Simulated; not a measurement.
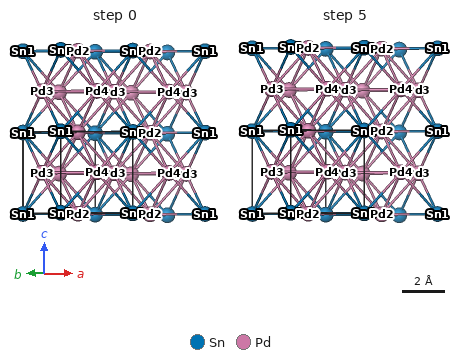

The structure of a crystal of SnPd3 (built on the database_221 type) (coarse preliminary run) before (left) and after (right) a relaxation, at one scale.

A ball-and-stick model of the cell of the calculation, repeated 2 × 1 × 2 with one cell outlined, seen from a free direction.

Case: structure reported for this formula (Pm-3m, No. 221).

Method: DFT PBE, scalar-relativistic, plane waves, PAW.

Input
```yaml
crystal:
  lattice:
    - [3.967, 0.0, 0.0]
    - [0.0, 3.967, 0.0]
    - [0.0, 0.0, 3.967]
  atoms:
    - { symbol: Sn, position: [0.0, 0.0, 0.0] }
    - { symbol: Pd, position: [0.5, 0.5, 0.0] }
    - { symbol: Pd, position: [0.0, 0.5, 0.5] }
    - { symbol: Pd, position: [0.5, 0.0, 0.5] }
basis:
  ecutwfc: 420
kpoints:
  mp_grid: { grid: [4, 4, 4] }
hamiltonian:
  xc: pbe
scf:
  occupations: { method: gaussian, width: 0.1 }
  lower_state_search: "off"
output:
  forces: true
  stress: true
  eigenvalues: true
relax:
  adjacent_minimum: "off"
  f_tol: 0.04
  max_steps: 70
  cell: { stress_tol: 0.4 }
```

Run as
```bash
dft run input.yaml --threads 1 --pin off --max-ram 2560MiB --backend cpu --events-out ev --progress --plain --runs-dir out
```

**Describe what moved and what it gained.**

After 2 accepted moves (5 points after the start) the energy has fallen by 23.0 meV per atom. All forces vanish by symmetry, so only the cell relaxes. The pressure goes from 9.21 to −0.05 GPa. The line search rejected the trial step at point 1 of the run. The SCF was repeated twice at an unchanged geometry on a basis and grid sized afresh for the cell, which shifted the energy by 0.4 meV per atom at most. No atom moves by more than 0.005 Å relative to the cell. Cell: a = b = c 3.967 → 4.038 Å (+1.8 %). Volume +5.5 %. Among the contacts that change: Sn1–Pd2 2.805 → 2.855 Å, Pd2–Pd3 2.805 → 2.855 Å. The space group stays Pm-3m (No. 221).

Limits of the set-up: the k-point mesh is coarse for a cell with partly filled bands.

Run time: the PBE cell relaxation behind this (4 atoms in its input) took 12 s of wall time on one thread of Arm Neoverse V1, with a peak memory of 0.33 GiB. The host was shared with other jobs. The program was a development build.
